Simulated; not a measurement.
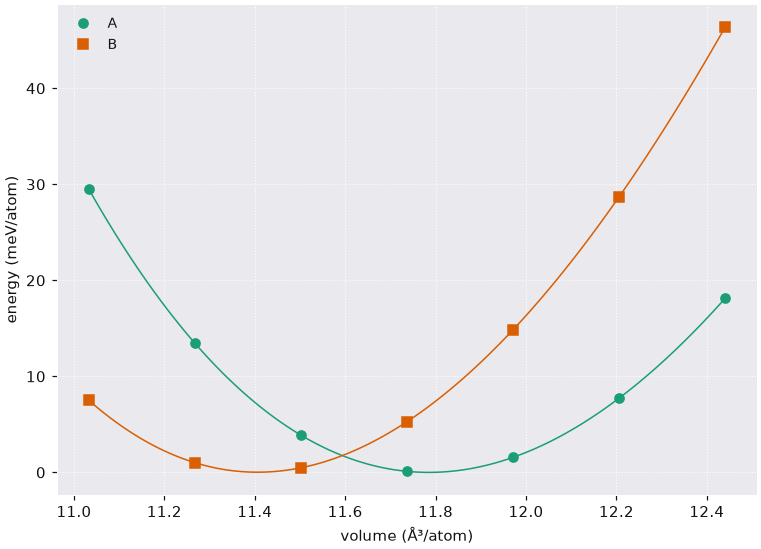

The figure compares two calculations of the energy against volume, each curve from its own zero. The first is for AlNi, space group Cmmm (No. 65).

The cell holds 2 atoms.

Calculation: plane-wave DFT, collinear spins; energies at scaled volumes of the given cell, shape and fractions fixed, counted from the fit's minimum, third-order Birch-Murnaghan fit. Level: LDA, collinear spin.

- k mesh: 10×10×9
- occupations: Fermi–Dirac
- smearing width: 0.05 eV
- potentials: built-in PAW
- wave cutoff: 420 eV
- density cutoff: 1680 eV

In the second, the level changes from LDA to r2SCAN. The second calculation uses wave cutoff 500.0 eV.

Which of A and B is the second calculation, and what did the change do?

A. The equilibrium volume rises from 11.41 to 11.79 Å³/atom (+3.3 %) and the bulk modulus falls from 185 to 175 GPa (−5.4 %).

For LDA, limits of the calculation: shape and atomic fractions are frozen while scaling, which makes layered, chain and framework solids too stiff.

For r2SCAN, limits of the calculation: state may lie high; shape and atomic fractions are frozen while scaling, which makes layered, chain and framework solids too stiff.

V0 and the bulk modulus come from third-order Birch–Murnaghan fits.

Wall-clock times with 2 atoms in the input: LDA single point (7 runs), 2.3 to 3.2 s each; r2SCAN single point (7 runs), 7.9 to 11 s each; LDA equation of state, 19 s; r2SCAN equation of state, 69 s. They ran on 2 threads of Intel Xeon 6975P-C (Granite Rapids). This isn't a like-for-like benchmark. The hosts were shared with other jobs. The program was a development build.
